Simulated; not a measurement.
The calculation's input:

```
crystal:
  lattice:
    - [1.64853186, -2.73168823, 0.0]
    - [1.64853186, 2.73168823, 0.0]
    - [0.0, 0.0, 6.31376862]
  atoms:
    - { symbol: H, position: [0.5678085, 0.4321915, 0.99951495] }
    - { symbol: H, position: [0.4321915, 0.5678085, 0.00048505] }
    - { symbol: H, position: [0.4321915, 0.5678085, 0.49951495] }
    - { symbol: H, position: [0.5678085, 0.4321915, 0.50048505] }
basis:
  ecutwfc: 420
kpoints:
  mp_grid: { grid: [8, 8, 4] }
hamiltonian:
  xc: pbe
scf:
  occupations: { method: gaussian, width: 0.02 }
output:
  forces: true
  stress: true
  eigenvalues: true
  write_density: true
  write_potential: true
  elf: true
  volumetric_format: npy
relax:
  adjacent_minimum: "off"
  f_tol: 0.01
  max_steps: 40
```

Launched as:

```sh
dft run input.yaml --threads 1 --pin off --max-ram 2560MiB --backend cpu --events-out ev --progress --plain --runs-dir out
```

The fields are those of the run's last geometry, not of the input's.

Space group Cmcm; a cell that goes back to a database of computed crystals (as listed there, or changed since), not necessarily the ambient phase.

Computed with DFT PBE, scalar-relativistic, plane waves, PAW.

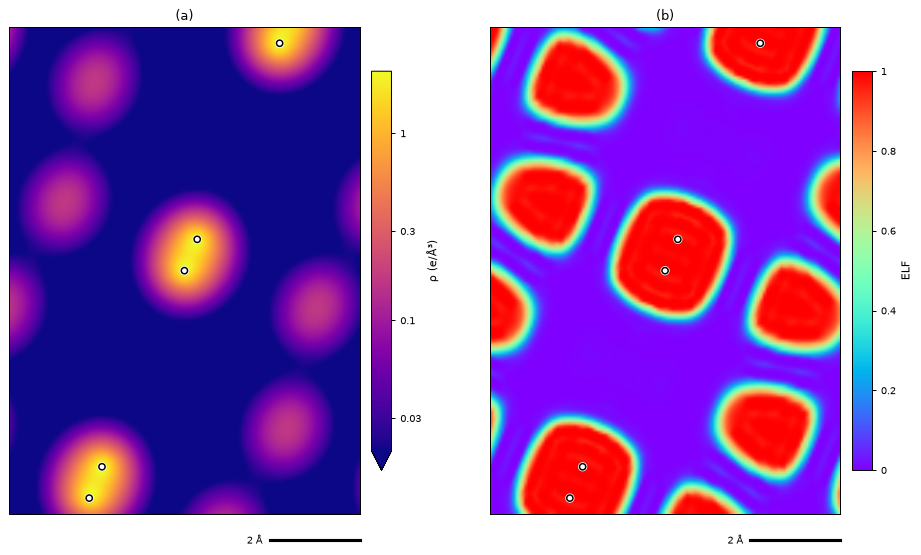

H. (a) valence charge density (pseudo); (b) ELF on the (111) plane of the calculation cell. Circles mark the nuclei in the plane (H).

In a PAW calculation such maps are meaningful between the atoms, not at the nuclei.

Read the bonding off the picture.

Answer. The plane passes through H nuclei.
H–H (0.75 Å): the density is about 1.8 e/Å³ at the midpoint; the ELF is about 1 at the midpoint.
The density dies away to nearly zero in the voids.

Metal or insulator at this level of theory?

Answer. It is gapped, with a Kohn–Sham gap of 8.2 eV at the computed k-points, an upper bound to the gap of this method.

The PBE relaxation behind this (4 atoms in its input) took 5 s on one thread (processor not recorded). The program was a development build.
